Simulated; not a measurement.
## Geometry relaxation, with input and output: Zn8O7 (part 2 of 2)

The same run, continued: Zn8O7 (defect cell, 15 atoms in the cell); DFT PBE, scalar-relativistic, plane waves, PAW, no spin polarisation; cutoff 420 eV, 4×4×4 k-mesh, Gaussian smearing of 0.01 eV. The structure derives from a Materials Project entry. It belongs to a series of runs on one base structure; here: O vacancy (site b), charge +0, atoms relaxed at the host's cell.

Geometry of the input (Å; fractional positions):
```
0.0000  0.0000  5.2932
6.5588  -0.0000  0.0000
-3.2794  5.6801  0.0000
Zn 0.5006  0.3333  0.1667
Zn 0.5006  0.3333  0.6667
Zn 0.5006  0.8333  0.1667
Zn 0.5006  0.8333  0.6667
Zn 0.0006  0.1667  0.3333
Zn 0.0006  0.1667  0.8333
Zn 0.0006  0.6667  0.3333
Zn 0.0006  0.6667  0.8333
O  0.8797  0.3333  0.6667
O  0.8797  0.8333  0.1667
O  0.8797  0.8333  0.6667
O  0.3797  0.1667  0.3333
O  0.3797  0.1667  0.8333
O  0.3797  0.6667  0.3333
O  0.3797  0.6667  0.8333
```

Output, continued:
```
--- Forces (eV/Å), atoms counted from 1 ---
  atom   1  Zn     0.00000000     0.00000000     0.00827568
  atom   2  Zn    -0.00002099    -0.00001212    -0.00035974
  atom   3  Zn     0.00000000     0.00002423    -0.00035974
  atom   4  Zn     0.00002099    -0.00001212    -0.00035974
  atom   5  Zn    -0.00376765     0.00217525    -0.00222449
  atom   6  Zn    -0.00000000    -0.00435051    -0.00222449
  atom   7  Zn     0.00376765     0.00217525    -0.00222449
  atom   8  Zn    -0.00000000    -0.00000000     0.00820536
  atom   9  O      0.00341983     0.00197444     0.00174232
  atom  10  O     -0.00000000    -0.00394888     0.00174232
  atom  11  O     -0.00341983     0.00197444     0.00174232
  atom  12  O     -0.00132161     0.00076303    -0.00511969
  atom  13  O     -0.00000000    -0.00152606    -0.00511969
  atom  14  O      0.00132161     0.00076303    -0.00511969
  atom  15  O     -0.00000000    -0.00000000     0.00139162
  max |Σ_I F_I| component: 1.21e-5 eV/Å
--- Band table (eV; the first three rows and the last of 13) ---
  k-point 0: bands = ["-11.2188", "-10.6580", "-10.6580", "-10.6413", "-10.5629", "-10.4568", "-10.4568", "0.6135", "0.6135", "0.6221", "0.7440", "0.7440", "0.7537", "0.8613", "0.8613", "0.8616", "0.8765", "0.8955", "0.8955", "0.9885", "1.0361", "1.0361", "1.2138", "1.2138", "1.2597", "1.3377", "1.3820", "1.3820", "1.4833", "1.4833", "1.4986", "1.6515", "1.6515", "1.6878", "1.7319", "1.7319", "1.7395", "1.7916", "1.7916", "1.8302", "1.8999", "1.8999", "2.0486", "2.0486", "2.0778", "2.0793", "2.0793", "2.1126", "2.4190", "2.5536", "2.5536", "2.9435", "3.1995", "3.1995", "3.6354", "3.6354", "4.2162", "4.2702", "4.6818", "4.7293", "4.7293", "5.0401", "5.0401", "5.5023", "5.5720", "5.5720", "5.9016", "6.1278", "6.1278", "9.0444", "10.6786", "10.6786", "11.0385", "11.8350", "12.3493", "12.3493", "13.0733", "13.6519", "13.6519", "13.9099", "13.9099", "14.2682", "14.7717", "15.7454"]
  k-point 1: bands = ["-11.1494", "-10.7542", "-10.6631", "-10.6329", "-10.5516", "-10.4580", "-10.4541", "0.5378", "0.6423", "0.6505", "0.7178", "0.7870", "0.7992", "0.8399", "0.8417", "0.8914", "0.9020", "0.9440", "0.9807", "0.9835", "1.0720", "1.0950", "1.2306", "1.2389", "1.2579", "1.2723", "1.3391", "1.3695", "1.3933", "1.4711", "1.4769", "1.5815", "1.5992", "1.6346", "1.6447", "1.6976", "1.7160", "1.7605", "1.8238", "1.8564", "1.8906", "1.9271", "2.0344", "2.0659", "2.0934", "2.1155", "2.1490", "2.2527", "2.4796", "2.6306", "2.6830", "2.8581", "3.2480", "3.2646", "3.6327", "3.7274", "4.0687", "4.1336", "4.4380", "4.8010", "4.9336", "5.0382", "5.1705", "5.2987", "5.3317", "5.5344", "5.8565", "6.0438", "6.1274", "9.0098", "10.3508", "10.3683", "11.0860", "11.8778", "12.8546", "13.0320", "13.6061", "13.7493", "13.8584", "14.0434", "14.1763", "14.3840", "14.8910", "15.7747"]
  k-point 2: bands = ["-11.0087", "-10.9176", "-10.6680", "-10.6258", "-10.5189", "-10.4834", "-10.4515", "0.4666", "0.6774", "0.6892", "0.7233", "0.7661", "0.8141", "0.8548", "0.9111", "0.9219", "0.9447", "0.9554", "1.0107", "1.0578", "1.0867", "1.1074", "1.1651", "1.1976", "1.2539", "1.3073", "1.3474", "1.3534", "1.4107", "1.4417", "1.4506", "1.5301", "1.5340", "1.5518", "1.5997", "1.6777", "1.6892", "1.7592", "1.7904", "1.8530", "1.8659", "1.9558", "2.0105", "2.0591", "2.0996", "2.1782", "2.2173", "2.3352", "2.4746", "2.7116", "2.7502", "2.8967", "3.3841", "3.6306", "3.6417", "3.7142", "3.8749", "4.0902", "4.2760", "4.3892", "4.9568", "4.9661", "5.0602", "5.1212", "5.4525", "5.4732", "5.8158", "5.9607", "6.6410", "8.2733", "10.1756", "10.8843", "11.1104", "11.7144", "13.0384", "13.3986", "13.8209", "14.0073", "14.0909", "14.4318", "14.6591", "14.9091", "15.3839", "15.5776"]
  k-point 12: bands = ["-10.8250", "-10.7549", "-10.6847", "-10.6619", "-10.6487", "-10.5438", "-10.5215", "0.3430", "0.5111", "0.5373", "0.5656", "0.6010", "0.6773", "0.7225", "0.7546", "0.7955", "0.8256", "0.8797", "0.9370", "0.9579", "1.0147", "1.0550", "1.0903", "1.1232", "1.1352", "1.1748", "1.2138", "1.2630", "1.3410", "1.3803", "1.4328", "1.5081", "1.5354", "1.5864", "1.6280", "1.6466", "1.6591", "1.6964", "1.8041", "1.8540", "1.9169", "1.9562", "1.9908", "1.9956", "2.0164", "2.0484", "2.1710", "2.5368", "2.7026", "2.9241", "3.3236", "3.4342", "3.5210", "3.7900", "3.9780", "4.0783", "4.2106", "4.8950", "4.9324", "4.9701", "5.0161", "5.0540", "5.1468", "5.1954", "5.2181", "5.2634", "5.3195", "5.5233", "6.7963", "9.4722", "9.6677", "10.2153", "11.2232", "11.6543", "12.3713", "13.0132", "13.3193", "13.5603", "14.1613", "14.8801", "15.0784", "15.1682", "15.2285", "15.2991"]
--- Relaxed structure (5 steps of the walk, 5 accepted, 0 SCFs on fresh bases) ---
  F+E_penalty+E_count = -30526.01977102 eV   max|allowed force component| = 8.276e-3 eV/Å
  atoms:
    - { symbol: Zn, position: [0.5453026926892692, 0.3333333333333333, 0.16666666666666669] }
    - { symbol: Zn, position: [0.4962080075272348, 0.3318807697009581, 0.665940384850479] }
    - { symbol: Zn, position: [0.4962080075272348, 0.8340596151495209, 0.16811923029904183] }
    - { symbol: Zn, position: [0.4962080075272348, 0.8340596151495208, 0.665940384850479] }
    - { symbol: Zn, position: [-0.006251750312481208, 0.17776990586759428, 0.32223009413240566] }
    - { symbol: Zn, position: [-0.0062517503124812105, 0.17776990586759428, 0.8555398117351886] }
    - { symbol: Zn, position: [-0.0062517503124812105, 0.6444601882648113, 0.32223009413240566] }
    - { symbol: Zn, position: [-0.0031491556545030362, 0.6666666666666665, 0.8333333333333333] }
    - { symbol: O, position: [0.8799510753126903, 0.32932232094809144, 0.6646611604740457] }
    - { symbol: O, position: [0.8799510753126903, 0.8353388395259542, 0.17067767905190845] }
    - { symbol: O, position: [0.8799510753126903, 0.835338839525954, 0.6646611604740457] }
    - { symbol: O, position: [0.3776624373391005, 0.17109387351473726, 0.3289061264852627] }
    - { symbol: O, position: [0.3776624373391005, 0.1710938735147373, 0.8421877470294745] }
    - { symbol: O, position: [0.3776624373391005, 0.6578122529705253, 0.3289061264852627] }
    - { symbol: O, position: [0.3779115649655995, 0.6666666666666665, 0.8333333333333333] }
```

Trajectory as extended XYZ (Å, eV, eV/Å), 5 frames, from step=1 to step=5:
```
15
Lattice="0.0000 0.0000 5.2932 6.5588 -0.0000 0.0000 -3.2794 5.6801 0.0000" Properties=species:S:1:pos:R:3:forces:R:3 step=1 energy=-30525.78220
Zn    1.6397    0.9467    2.6498    0.0000   0.0000   0.5825
Zn    0.0000    3.7867    2.6498    0.0735   0.0424   0.0196
Zn    4.9191    0.9467    2.6498    0.0000  -0.0849   0.0196
Zn    3.2794    3.7867    2.6498   -0.0735   0.0424   0.0196
Zn    0.0000    1.8934    0.0032    0.6050  -0.3493  -0.2179
Zn   -1.6397    4.7334    0.0032    0.0000   0.6986  -0.2179
Zn    3.2794    1.8934    0.0032   -0.6050  -0.3493  -0.2179
Zn    1.6397    4.7334    0.0032    0.0000   0.0000   0.0583
O     0.0000    3.7867    4.6565   -0.0953  -0.0550   0.0445
O     4.9191    0.9467    4.6565    0.0000   0.1100   0.0445
O     3.2794    3.7867    4.6565    0.0953  -0.0550   0.0445
O     0.0000    1.8934    2.0099   -0.0184   0.0106  -0.0684
O    -1.6397    4.7334    2.0099    0.0000  -0.0212  -0.0684
O     3.2794    1.8934    2.0099    0.0184   0.0106  -0.0684
O     1.6397    4.7334    2.0099    0.0000   0.0000   0.0260
15
Lattice="0.0000 0.0000 5.2932 6.5588 -0.0000 0.0000 -3.2794 5.6801 0.0000" Properties=species:S:1:pos:R:3:forces:R:3 step=2 energy=-30525.94606
Zn    1.6397    0.9467    2.7202    0.0000   0.0000   0.4237
Zn   -0.0029    3.7850    2.6504    0.0294   0.0169  -0.0330
Zn    4.9191    0.9501    2.6504    0.0000  -0.0339  -0.0330
Zn    3.2823    3.7850    2.6504   -0.0294   0.0169  -0.0330
Zn    0.0614    1.8579   -0.0207    0.3079  -0.1778  -0.0988
Zn   -1.6397    4.8042   -0.0207    0.0000   0.3556  -0.0988
Zn    3.2180    1.8579   -0.0207   -0.3079  -0.1778  -0.0988
Zn    1.6397    4.7334    0.0019    0.0000   0.0000   0.0249
O    -0.0120    3.7798    4.6655   -0.0126  -0.0073  -0.0087
O     4.9191    0.9605    4.6655    0.0000   0.0146  -0.0087
O     3.2914    3.7798    4.6655    0.0126  -0.0073  -0.0087
O     0.0138    1.8854    2.0002    0.0075  -0.0043  -0.0173
O    -1.6397    4.7494    2.0002    0.0000   0.0086  -0.0173
O     3.2655    1.8854    2.0002   -0.0075  -0.0043  -0.0173
O     1.6397    4.7334    2.0126    0.0000   0.0000   0.0239
15
Lattice="0.0000 0.0000 5.2932 6.5588 -0.0000 0.0000 -3.2794 5.6801 0.0000" Properties=species:S:1:pos:R:3:forces:R:3 step=3 energy=-30526.01354
Zn    1.6397    0.9467    2.8837    0.0000   0.0000  -0.0326
Zn   -0.0070    3.7826    2.6321   -0.0074  -0.0043  -0.0518
Zn    4.9191    0.9548    2.6321    0.0000   0.0086  -0.0518
Zn    3.2864    3.7826    2.6321    0.0074  -0.0043  -0.0518
Zn    0.1290    1.8189   -0.0424   -0.1134   0.0655   0.0720
Zn   -1.6397    4.8824   -0.0424    0.0000  -0.1309   0.0720
Zn    3.1504    1.8189   -0.0424    0.1134   0.0655   0.0720
Zn    1.6397    4.7334   -0.0140    0.0000   0.0000   0.0039
O    -0.0210    3.7746    4.6585    0.0057   0.0033   0.0326
O     4.9191    0.9710    4.6585    0.0000  -0.0065   0.0326
O     3.3004    3.7746    4.6585   -0.0057   0.0033   0.0326
O     0.0466    1.8665    2.0018   -0.0108   0.0062  -0.0457
O    -1.6397    4.7872    2.0018    0.0000  -0.0124  -0.0457
O     3.2328    1.8665    2.0018    0.0108   0.0062  -0.0457
O     1.6397    4.7334    2.0014    0.0000   0.0000   0.0075
15
Lattice="0.0000 0.0000 5.2932 6.5588 -0.0000 0.0000 -3.2794 5.6801 0.0000" Properties=species:S:1:pos:R:3:forces:R:3 step=4 energy=-30526.01901
Zn    1.6397    0.9467    2.8699    0.0000   0.0000   0.0524
Zn   -0.0067    3.7828    2.6298   -0.0028  -0.0016  -0.0084
Zn    4.9191    0.9544    2.6298    0.0000   0.0032  -0.0084
Zn    3.2861    3.7828    2.6298    0.0028  -0.0016  -0.0084
Zn    0.1133    1.8280   -0.0351   -0.0204   0.0118   0.0055
Zn   -1.6397    4.8642   -0.0351    0.0000  -0.0235   0.0055
Zn    3.1661    1.8280   -0.0351    0.0204   0.0118   0.0055
Zn    1.6397    4.7334   -0.0116    0.0000   0.0000  -0.0157
O    -0.0192    3.7757    4.6588   -0.0017  -0.0010   0.0101
O     4.9191    0.9688    4.6588    0.0000   0.0019   0.0101
O     3.2986    3.7757    4.6588    0.0017  -0.0010   0.0101
O     0.0426    1.8688    2.0001   -0.0102   0.0059  -0.0236
O    -1.6397    4.7825    2.0001    0.0000  -0.0118  -0.0236
O     3.2368    1.8688    2.0001    0.0102   0.0059  -0.0236
O     1.6397    4.7334    2.0020    0.0000   0.0000   0.0124
15
Lattice="0.0000 0.0000 5.2932 6.5588 -0.0000 0.0000 -3.2794 5.6801 0.0000" Properties=species:S:1:pos:R:3:forces:R:3 step=5 energy=-30526.01977
Zn    1.6397    0.9467    2.8864    0.0000   0.0000   0.0083
Zn   -0.0071    3.7826    2.6265    0.0000   0.0000  -0.0004
Zn    4.9191    0.9549    2.6265    0.0000   0.0000  -0.0004
Zn    3.2865    3.7826    2.6265    0.0000   0.0000  -0.0004
Zn    0.1092    1.8303   -0.0331   -0.0038   0.0022  -0.0022
Zn   -1.6397    4.8595   -0.0331    0.0000  -0.0044  -0.0022
Zn    3.1702    1.8303   -0.0331    0.0038   0.0022  -0.0022
Zn    1.6397    4.7334   -0.0167    0.0000   0.0000   0.0082
O    -0.0197    3.7753    4.6578    0.0034   0.0020   0.0017
O     4.9191    0.9695    4.6578    0.0000  -0.0039   0.0017
O     3.2991    3.7753    4.6578   -0.0034   0.0020   0.0017
O     0.0436    1.8682    1.9991   -0.0013   0.0008  -0.0051
O    -1.6397    4.7837    1.9991    0.0000  -0.0015  -0.0051
O     3.2358    1.8682    1.9991    0.0013   0.0008  -0.0051
O     1.6397    4.7334    2.0004    0.0000   0.0000   0.0014
```

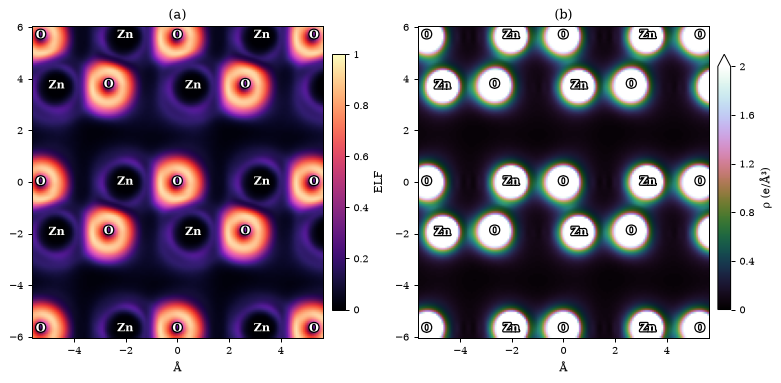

*(a) electron localisation function; (b) valence electron density on the (011) plane of the calculation cell.*

The section cuts through Zn and O sites. Zn–O (2.03 Å): ρ is about 0.53 e/Å³ halfway; the ELF is about 0.25 at the midpoint. Zn–O (2.03 Å): ρ at the midpoint is about 0.53 e/Å³; the ELF is about 0.25 at the midpoint. Away from the nuclei the density in this plane falls to 0.02 e/Å³ at its lowest. The fields are those of the smooth PAW valence density.

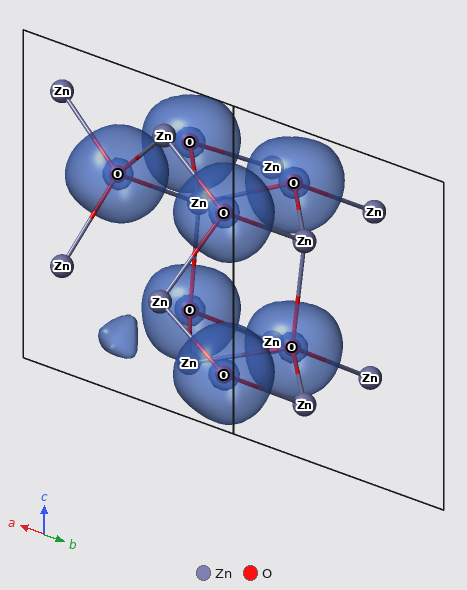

*Isosurface of the ELF at 0.6 (blue), seen along [110]. Core shells and regions of very low density are left out. Sticks mark near contacts. The outline is the calculation cell.*

Values along some short contacts: Zn–O (2.00 Å): the ELF is about 0.25 at the midpoint. Zn–O (2.05 Å): the ELF is about 0.25 at the midpoint.

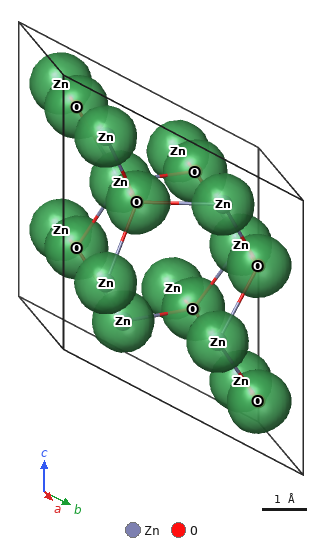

*Isosurface of the valence pseudo-density at 1 e/Å³ (green), seen slightly off an axis. Sticks mark near contacts. The outline is the calculation cell.*

At this value the density breaks into separate islands; it holds about 70 % of the electrons treated as valence. It is pinched off along the Zn–O (2.00 Å) and Zn–O (2.05 Å) contacts. On the grid the lowest density along these lines, outside the cores, is 0.56 e/Å³ (Zn–O, 2.00 Å) and 0.51 e/Å³ (Zn–O, 2.05 Å).

Summary:

```tsv
quantity	value
outcome	converged
electrons treated	138
free energy	−30526.0198 eV
Fermi energy	7.536 eV
gap on the k-point mesh	1.48 eV
final volume	197.20 Å³
largest force (length of the vector) at the end	0.008 eV/Å
wall time	30 s (CPU time 1.8 min)
peak memory	0.75 GiB
```

Hardware used: 4 threads of virtual AMD Turin (Zen 5). The machine was shared, and the program was a development build.
